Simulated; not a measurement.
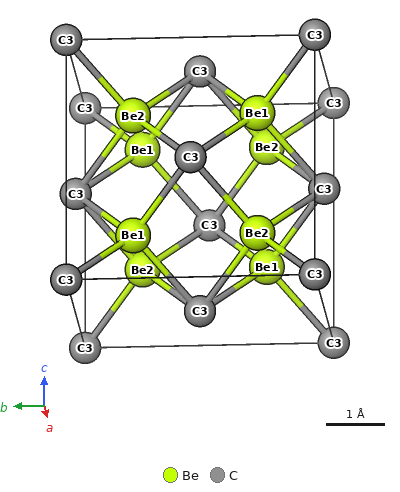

The structure (ball-and-stick view of the cell 4 times as large as that of the calculation, set on its symmetry axes, seen at an oblique angle; atoms are numbered from 1 in the order of the input).

Be$_{2}$C: single-point calculation

- system: Be$_{2}$C (Fm-3m, 3 atoms in the cell)
- method: DFT PBE, scalar-relativistic, plane waves, PAW

The structure derives from a Materials Project entry. It belongs to a series of runs on one base structure; here: input drawn at random.

**Input file**
```yaml
crystal:
  lattice:
    - [0.0, 2.1622559729, 2.1622559729]
    - [2.1622559729, 0.0, 2.1622559729]
    - [2.1622559729, 2.1622559729, 0.0]
  atoms:
    - { symbol: Be, position: [0.75, 0.75, 0.75] }
    - { symbol: Be, position: [0.25, 0.25, 0.25] }
    - { symbol: C2+, position: [0.0, 0.0, 0.0] }
basis:
  ecutwfc: 420
kpoints:
  mp_grid: { grid: [10, 10, 10] }
hamiltonian:
  xc: pbe
scf:
  occupations: { method: gaussian, width: 0.1 }
  max_iter: 87
output:
  forces: true
  stress: true
  eigenvalues: true
```

Run as:
```bash
dft run input.yaml --threads 1 --pin off --max-ram 1331MiB --backend cpu --events-out ev --progress --plain --runs-dir out
```

**Output**
```
Error: YAML parse error: error: line 9 column 17: `C2+` is not an element symbol (H … Og, case-exact)
  --> <input>:9:17
   |
 7 |     - { symbol: Be, position: [0.75, 0.75, 0.75] }
 8 |     - { symbol: Be, position: [0.25, 0.25, 0.25] }
 9 |     - { symbol: C2+, position: [0.0, 0.0, 0.0] }
   |                 ^ `C2+` is not an element symbol (H … Og, case-exact)
10 | basis:
11 |   ecutwfc: 420
   |
```

**What the run reported**

| quantity | value |
| --- | --- |
| outcome | refused by the program |
| space group (tolerance 0.01 Å) | Fm-3m (225) |
| hardware | 1 CPU thread, shared host |

**What went wrong**

The program refused the input: “YAML parse error: error: line 9 column 17: `C2+` is not an element symbol (H … Og, case-exact) --> <input>:9:17 | 7 | - { symbol: Be, position: [0.75, 0.75, 0.75] } 8 | - { symbol: Be, position: [0.25, 0.25, 0.25] } 9 | - { symbol: C2+, position: [0.0, 0.0, 0.0] } | ^ `C2+` is not an element symbol (H … Og, …”

Timing: the PBE single point behind this (3 atoms in its input) lasted 0.03 s of wall time on one thread (processor not recorded). The program was a development build.
